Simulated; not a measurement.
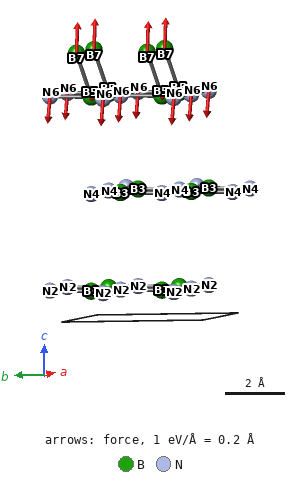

Starting geometry of a slab of composition B4N3 (cut from the P6_3/mmc phase) with the computed forces as red arrows. The picture is a ball-and-stick view of the 2 × 2 repeat of the cell, outlined in the plane, without the vacuum, seen from a free direction.

Case: B put at a bridge N-N site. The slab is the (0 0 1) face of BN with B on it. 2 atoms are held fixed.

Theory: DFT PBE+D3(BJ), scalar-relativistic, plane waves, PAW. (plane-wave cutoff 420 eV; k-point mesh 12 × 12 × 1; occupations gaussian; smearing width 0.05 eV; collinear spin; dipole correction; atoms relaxed in a fixed cell; force threshold 0.03 eV/Å; at most 70 steps)

**What follows when this structure is relaxed?**

It isn't relaxed: the largest force vector, on B7, is 5.35 eV/Å. The final displacements follow the starting forces only in part (cosine between the two patterns 0.49). After 19 geometry steps the energy has fallen by 1.834 eV per cell of the calculation. Largest force component: 5.3 eV/Å at the start, 0.022 eV/Å at the end. B7 moves most: 2.54 Å at 50° to the normal (+c side). Largest moves by element: B 2.54 Å, N 0.23 Å. The lattice vectors keep their values. Some distances before and after: N6–B7 1.970 → 3.983 Å, B5–B7 1.683 → 3.411 Å. Near contacts open: B5–B7 (1.68 → 3.41 Å). The program noted that the starting moments weren't kept.

Limits of the set-up: the periodic images lie only 2.5 Å apart, so the values are limited by the cell's size.

The PBE+D3(BJ) relaxation behind this (7 atoms in its input) took 6.8 min (wall time) on one thread of AMD EPYC 9R45 (Zen 5), with a peak memory of 0.58 GiB. The command was `dft run input.yaml --threads 1 --pin off --max-ram 2560MiB --backend cpu --events-out ev --progress --plain --runs-dir out`. The host was shared, so the time is rough. The program was a development build.
